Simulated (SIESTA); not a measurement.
**Energy of PbTe along an even scaling of the cell**

System: PbTe (Fm-3m, 2 atoms in the cell).
Method: Kohn-Sham DFT of a periodic cell, PBEsol, PseudoDojo 0.4 standard, converted to PSML, no spin polarisation (SIESTA 5.4.2).

The 7 runs differ only in the geometry, by an even scaling of the cell at fixed fractional positions. The structure derives from an entry of the Crystallography Open Database.

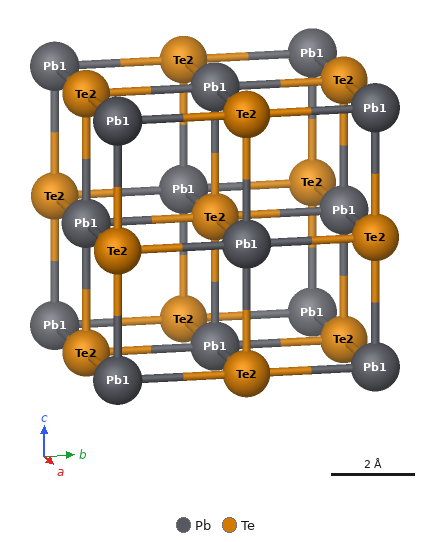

Figure 1. The structure of run 4 (ball-and-stick view of the cell 4 times as large as that of the calculation, set on its symmetry axes, seen slightly off an axis; atoms are numbered from 1 in the order of the input). An atom can appear more than once, as a periodic image.

**Input of run 4**
```
SystemName                      TePb
SystemLabel                     TePb
NumberOfSpecies                 2
NumberOfAtoms                   2
%block ChemicalSpeciesLabel
  1  82 Pb
  2  52 Te
%endblock ChemicalSpeciesLabel

LatticeConstant                 1.0 Ang
%block LatticeVectors
     0.0000000000     3.2310000000     3.2310000000
     3.2310000000     0.0000000000     3.2310000000
     3.2310000000     3.2310000000     0.0000000000
%endblock LatticeVectors
AtomicCoordinatesFormat         Fractional
%block AtomicCoordinatesAndAtomicSpecies
     0.0000000000     0.0000000000     0.0000000000  1  Pb
     0.5000000000     0.5000000000     0.5000000000  2  Te
%endblock AtomicCoordinatesAndAtomicSpecies

%block kgrid.MonkhorstPack
    7   0   0  0.0
    0   7   0  0.0
    0   0   7  0.0
%endblock kgrid.MonkhorstPack
XC.Functional                   GGA
XC.Authors                      PBEsol
PAO.BasisSize                   DZP
PAO.EnergyShift                 0.003 Ry
Mesh.Cutoff                     500 Ry
OccupationFunction              FD
ElectronicTemperature           0.05 eV
MaxSCFIterations                120
SCF.MustConverge                false
SCF.Mixer.Method                Pulay
SCF.Mixer.Weight                0.25
SCF.Mixer.History               8
SCF.DM.Tolerance                5.0e-05
SCF.H.Tolerance                 1.0e-03 eV
WriteForces                     true
Charge.Mulliken                 end
%block PAO.Basis
  Pb 4
  n=6 0 2
    6.155 0.000
  n=6 1 2
    8.826 0.000
  n=5 2 2
    4.164 0.000
  n=6 2 1
    8.826
  Te 4
  n=5 0 2
    5.613 0.000
  n=5 1 2
    7.253 0.000
  n=4 2 2
    3.260 0.000
  n=5 2 1
    7.253
%endblock PAO.Basis
```

Command:
```bash
siesta < TePb.fdf > TePb.out 2>&1
```

Run 2 differs from it as follows:
```diff
-     0.0000000000     3.2310000000     3.2310000000
-     3.2310000000     0.0000000000     3.2310000000
-     3.2310000000     3.2310000000     0.0000000000
+     0.0000000000     3.1873324849     3.1873324849
+     3.1873324849     0.0000000000     3.1873324849
+     3.1873324849     3.1873324849     0.0000000000
```

**Results, with one run withheld**

| run | volume per atom (Å³) | free energy per atom, from the lowest run given (meV) | pressure (GPa) | gap on the mesh (eV) |
| --- | --- | --- | --- | --- |
| 1 | 31.706 | 19.70 | 3.37 | 0.91 |
| 2 | 32.380 | ? | ? | ? |
| 3 | 33.055 | 1.33 | 1.06 | 0.98 |
| 4 | 33.730 | 0.00 | 0.09 | 1.01 |
| 5 | 34.404 | 1.47 | −0.76 | 1.04 |
| 6 | 35.079 | 6.29 | −1.53 | 1.07 |
| 7 | 35.753 | 14.16 | −2.18 | 1.09 |

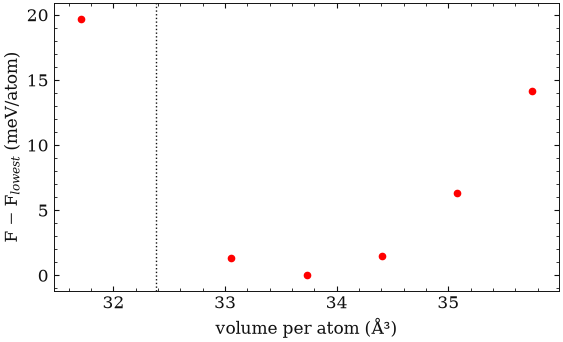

Figure 2. Free energy per atom of the runs given; the dotted line marks run 2.

Fit the runs given and predict run 2.

A cubic polynomial in V^(−2/3) (the Birch–Murnaghan form), fitted to the 6 runs given, misses them by at most 0.35 meV per atom. With x = V^(−2/3) − 0.09545 Å⁻², it reads F = −0.19313 − 837.67 x + 1.1274e+06 x² + 2.3305e+07 x³ (meV per atom). At run 2 it gives 7.97 meV per atom, and the run itself gives 8.07. The slope of the fit gives a pressure −dF/dV of 2.12 GPa there, and the run prints 2.17 GPa. The fit has its minimum at 33.716 Å³ per atom, where V d²F/dV² gives 44.7 GPa: the bulk modulus at this level, since symmetry fixes the shape and the positions. The gap on the mesh goes, without turning, from 0.91 eV in run 1 to 1.09 eV in run 7; run 2 has 0.95 eV. These are gaps of this functional on this mesh, which can miss the band edges; they aren't the measured gap.

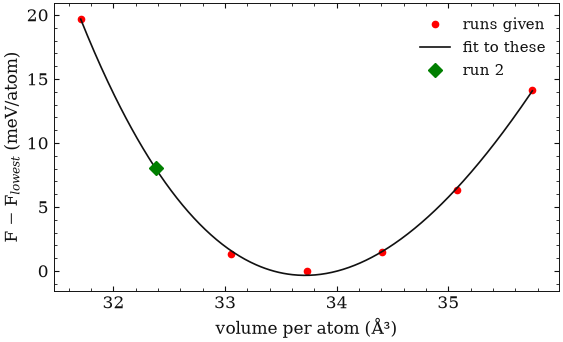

Figure 3. The fit and the withheld run.

**Some lines of the output (run 2)**
```
[...]
outcell: Cell volume (Ang**3)        :     64.7608
stepf: Fermi-Dirac step function
siesta: Etot    =     -4760.526873
siesta: FreeEng =     -4760.526876
        iscf     Eharris(eV)        E_KS(eV)     FreeEng(eV)     dDmax    Ef(eV) dHmax(eV)
siesta: E_KS(eV) =            -4760.6552
siesta: E_KS - E_eggbox =     -4760.6552
siesta: Etot    =     -4760.655180
siesta: FreeEng =     -4760.655185
siesta:         Fermi =      -4.132293
siesta: Cell volume =         64.760785 Ang**3
    Orbital volume contribution        =           2.438306 eV
```

Notes: Points of doubt noted for this run: mulliken charges mean little with such far-reaching orbitals. Spin–orbit coupling is left out, which matters for Pb. With a small basis of atomic orbitals these values can differ much from converged plane-wave results.

Cost: 7 timed runs behind this (PBEsol single point; inputs of 2 atoms) took 32 to 36 s of wall time each (median 35 s), on one thread of Arm Neoverse V1. The hosts were shared with other jobs.
